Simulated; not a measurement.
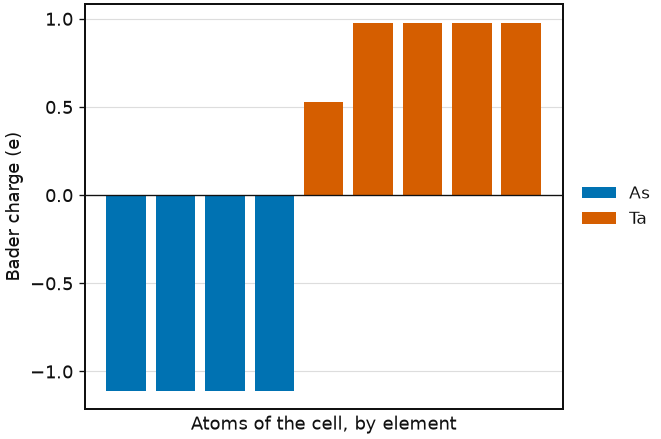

Bader charges of the atoms (positive: electrons lost). System: Ta₅As₄, space group I4/m, 9 atoms in the cell. Method: DFT r2SCAN, scalar-relativistic, plane waves, PAW, no spin polarisation, 12×12×12 k mesh, 500 eV cutoff, Gaussian smearing of 0.1 eV.

The Bader charges are Ta from +0.53 to +0.98 e and As −1.11 e. Electrons move from Ta to As, 4.4 e a cell. The charges of the Ta atoms differ by up to 0.45 e, so they sit on unlike sites.

Spin-orbit coupling is left out, which matters for Ta.

The r2SCAN single point behind this (9 atoms in its input) took 5.8 min (wall time) on 2 threads of Intel Xeon 6975P-C (Granite Rapids), with a peak memory of 3.7 GiB. The host was shared with other jobs. The program was a development build.
